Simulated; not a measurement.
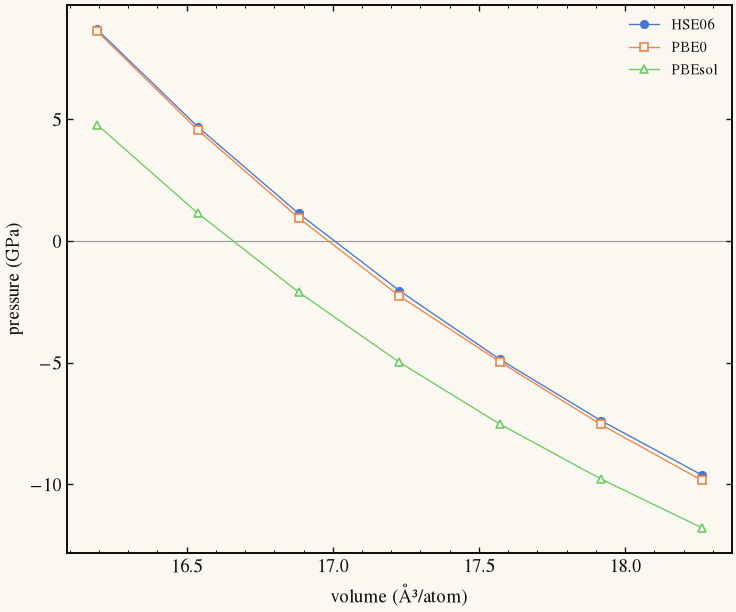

The picture above shows the pressure against volume, with one curve for each functional, for TiAu (space group Pm-3m).

How it was computed, with an electronic-structure code: plane-wave DFT, no spin polarisation; energies at scaled volumes of the given cell, shape and fractions fixed, counted from the fit's minimum, third-order Birch-Murnaghan fit. All runs: no spin polarisation.

occupations Fermi–Dirac; smearing width 0.05 eV; potentials built-in PAW; wave cutoff 420 eV; density cutoff 1680 eV.

Settings that differ: HSE06: k mesh 6×6×6; PBE0: k mesh 6×6×6; PBEsol: k mesh 8×8×8.

For HSE06: what does the pressure do across the range?

Answer. It falls from 8.69 GPa at volume 16.19 Å³/atom to −9.61 GPa at 18.26 Å³/atom, and changes sign near 17.01 Å³/atom.

For PBE0: what does the pressure do across the range?

Answer. It falls from 8.62 GPa at volume 16.19 Å³/atom to −9.83 GPa at 18.26 Å³/atom, and changes sign near 16.98 Å³/atom.

Caveats: spin-orbit coupling left out, heavy elements.

Cost: 24 timed runs behind this (inputs of 2 atoms) took 1.7 s to 3.4 min of wall time each (median 20 s), on 1 to 2 threads of AMD EPYC 7R13 (Zen 3) or Intel Xeon at 2.3 GHz, plus one NVIDIA H100 GPU for 14 of the runs. The hosts were shared, so the times are rough. The program was a development build.
